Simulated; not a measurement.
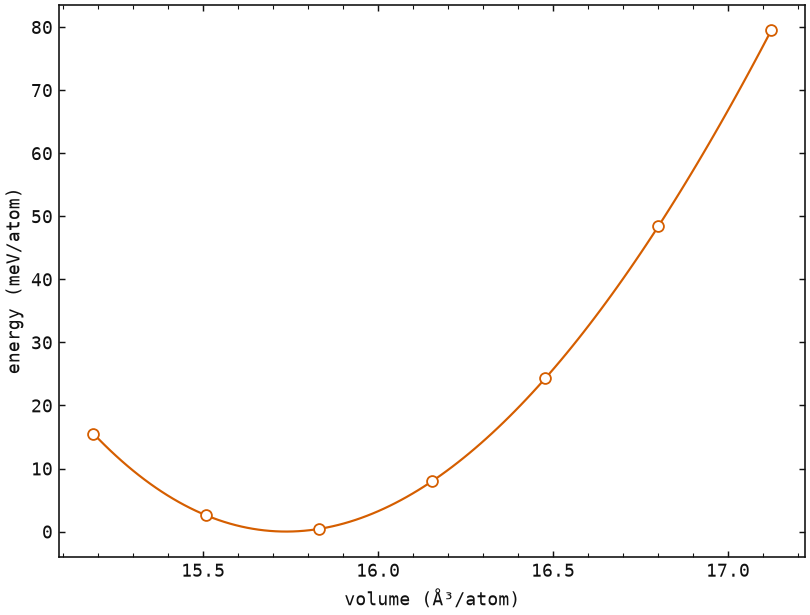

Plotted: energy against volume for NbRu, space group C2/m (No. 12).

Starting cell:
```
CELL_PARAMETERS angstrom
2.32893 -1.63712 0.00000
2.32893 1.63712 0.00000
-0.01449 0.00000 4.23709
ATOMIC_POSITIONS crystal
Ru 0.50000 0.50000 0.50000
Nb 0.00000 0.00000 0.00000
```

Calculation: all-electron LAPW DFT, no spin polarisation; energies at scaled volumes of the given cell, shape and fractions fixed, counted from the fit's minimum, third-order Birch-Murnaghan fit. Level: r2SCAN.

k mesh 10×10×6; occupations Fermi–Dirac; smearing width 0.05 eV; potentials all electron LAPW, scalar relativistic; program settings basis error eV/atom 0.001.

From this curve and the settings, what does the calculation give for the pressure at the same points?

The pressure falls from 9.33 GPa at volume 15.19 Å³/atom to −17.04 GPa at 17.12 Å³/atom, and changes sign near 15.74 Å³/atom.

```json
{"volume (Å³/atom)": "15.19", "pressure (GPa)": "9.33"}
{"volume (Å³/atom)": "15.51", "pressure (GPa)": "3.65"}
{"volume (Å³/atom)": "15.83", "pressure (GPa)": "-1.44"}
{"volume (Å³/atom)": "16.16", "pressure (GPa)": "-6.01"}
{"volume (Å³/atom)": "16.48", "pressure (GPa)": "-10.10"}
{"volume (Å³/atom)": "16.80", "pressure (GPa)": "-13.76"}
{"volume (Å³/atom)": "17.12", "pressure (GPa)": "-17.04"}
```

Caveats: the atomic fractions, and in a volume scan the shape, are frozen while scaling, which makes layered, chain and framework solids too stiff.

Run time: the r2SCAN equation of state behind this (2 atoms in its input) needed 7.3 min on one thread of Arm Neoverse V1. The host was shared with other jobs. The program was a development build.
